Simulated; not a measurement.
Input

```
crystal:
  lattice:
    - [5.0598, 0.0, 0.0]
    - [0.0, 10.0172, 0.0]
    - [0.0, 0.0, 5.2276]
  atoms:
    - { symbol: Hf, position: [0.7466, 0.8841, 0.9656] }
    - { symbol: Hf, position: [0.2466, 0.6159, 0.0344] }
    - { symbol: Hf, position: [0.2534, 0.3841, 0.5344] }
    - { symbol: Hf, position: [0.7534, 0.1159, 0.4656] }
    - { symbol: Hf, position: [0.2534, 0.1159, 0.0344] }
    - { symbol: Hf, position: [0.7534, 0.3841, 0.9656] }
    - { symbol: Hf, position: [0.7466, 0.6159, 0.4656] }
    - { symbol: Hf, position: [0.2466, 0.8841, 0.5344] }
    - { symbol: O, position: [0.862, 0.796, 0.62] }
    - { symbol: O, position: [0.362, 0.704, 0.38] }
    - { symbol: O, position: [0.138, 0.296, 0.88] }
    - { symbol: O, position: [0.638, 0.204, 0.12] }
    - { symbol: O, position: [0.138, 0.204, 0.38] }
    - { symbol: O, position: [0.638, 0.296, 0.62] }
    - { symbol: O, position: [0.862, 0.704, 0.12] }
    - { symbol: O, position: [0.362, 0.796, 0.88] }
    - { symbol: O, position: [0.51, 0.977, 0.25] }
    - { symbol: O, position: [0.01, 0.523, 0.75] }
    - { symbol: O, position: [0.49, 0.477, 0.25] }
    - { symbol: O, position: [0.99, 0.023, 0.75] }
    - { symbol: O, position: [0.49, 0.023, 0.75] }
    - { symbol: O, position: [0.99, 0.477, 0.25] }
    - { symbol: O, position: [0.51, 0.523, 0.75] }
    - { symbol: O, position: [0.01, 0.977, 0.25] }
scf:
  occupations: { method: fixed }
output:
  forces: true
  stress: true
  eigenvalues: true
  write_density: true
  write_potential: true
  elf: true
  volumetric_format: npy
hamiltonian:
  xc: pbe
basis:
  ecutwfc: 600
kpoints:
  mp_grid: { grid: [2, 4, 4] }
relax:
  f_tol: 0.003
  max_steps: 80
  cell: { stress_tol: 0.05 }
```

Launched as:

```sh
dft run input.yaml --threads 6 --pin off --max-ram 16384MiB --backend cpu --events-out ev --progress --plain --runs-dir out
```

Below, planes, directions and counts refer to the conventional cell (a = 5.11 Å, b = 10.09 Å, c = 5.27 Å, α = 90.00°, β = 90.00°, γ = 90.00°).

The fields are those of the relaxed geometry.

Space group Pbca.

All numbers below come from DFT PBE, scalar-relativistic, plane waves, PAW.

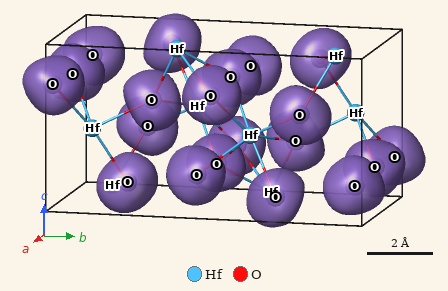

HfO2. Isosurface of the ELF at 0.6 (purple), seen slightly off an axis. Only the valence region is drawn (cores and ρ < 0.01 e/Å³ removed). Sticks mark near contacts.

Where are the electrons localised?

Answer. At this value the surface marks out 16 regions wrapped around O (the valence shell of each), counted in one cell of 24 atoms. Any copies at cell faces, edges or corners count once.

Values along some short contacts:
Hf–O (2.06 Å): the ELF peaks at about 0.85 in the valence shell of O, 0.6 Å from its nucleus, and drops to about 0.20 between the two atoms: no shared electron pair shows on this line. Hf–O (2.13 Å): the ELF peaks at about 0.85 in the valence shell of O, 0.6 Å from its nucleus, and drops to about 0.20 between the two atoms; no localised pair shows between them.

The PBE cell relaxation behind this (24 atoms in its input) took 81 s of wall time on 6 threads of Intel Xeon 6975P-C (Granite Rapids), with a peak memory of 3 GiB. The host was shared, and the program was a development build.
